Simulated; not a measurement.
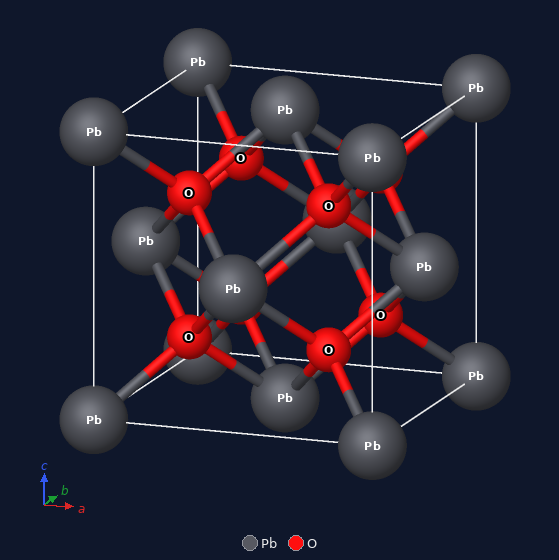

Crystal structure, ball-and-stick style, seen slightly off an axis. The frame is the conventional unit cell; atoms at its boundary are shown with their periodic copies.

The composition is PbO$_{2}$.

**Identify the structure type.**

Fluorite (CaF₂ type).

**What is O bonded to?**

Each O has four Pb in a tetrahedral arrangement.

**In how many dimensions do the bonds extend?**

The bonds build a three-dimensional framework.

The starting point was a structure based on an entry of the Crystallography Open Database. The cell was then strained or its atoms displaced on purpose. The program was used for an electronic-structure calculation on it.

At this level of theory the cell isn't at rest (compressed, at 23 GPa), so its distances can differ from those at equilibrium, the more so the softer the solid.

The PBE single point behind this (3 atoms in its input) needed 3.6 s on one thread of Intel Xeon Platinum 8488C (Sapphire Rapids). The host was shared with other jobs. The program was a development build.
